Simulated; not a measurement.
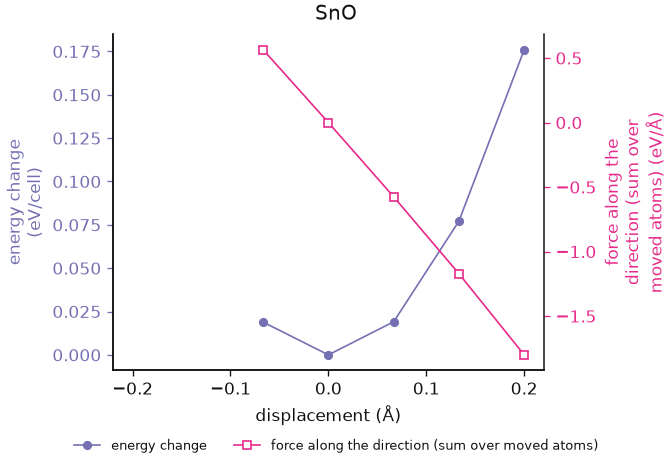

The picture above shows the energy change and force along the direction (sum over moved atoms) against displacement for SnO, space group Pmn2_1 (No. 31).

The given structure:
```xyz
4
Lattice="3.3156 0.0000 0.0000 0.0000 5.7050 0.0000 0.0000 0.0000 3.8942" Properties=species:S:1:pos:R:3 pbc="T T T"
Sn    0.0000    1.3338    2.0490
Sn    1.6578    4.3712    0.1019
O     0.0000    5.0509    2.8187
O     1.6578    0.6540    0.8716
```

How it was computed, with an electronic-structure code: one atom of a crystal moved along a line, all else fixed, by plane-wave density functional theory with PAW datasets, free energies less that of the undisturbed cell; scalar-relativistic. Level: PBEsol, no spin polarisation.

| setting | value |
| --- | --- |
| wave cutoff | 420 eV |
| k mesh | 8×6×8 |
| occupations | Gaussian |
| smearing width | 0.05 eV |
| k shift | (0, 0, 0) (mesh steps) |
| start | relaxed |
| moved atom | 3 |
| direction | (0.7071, −0.7071, 0) (Cartesian unit vector) |

The points at displacement −0.2000 Å and −0.1333 Å are left out of the plot. What values does the calculation give there?

```json
{"displacement (Å)": "-0.2000", "energy change (eV/cell)": "0.1690", "force along the direction (sum over moved atoms) (eV/Å)": "1.69"}
{"displacement (Å)": "-0.1333", "energy change (eV/cell)": "0.0752", "force along the direction (sum over moved atoms) (eV/Å)": "1.13"}
```

Run times: 7 of the runs behind this (PBEsol single point; inputs of 4 atoms) needed 11 to 23 s of wall time each (median 22 s), on one thread (processor not recorded). The program was a development build.
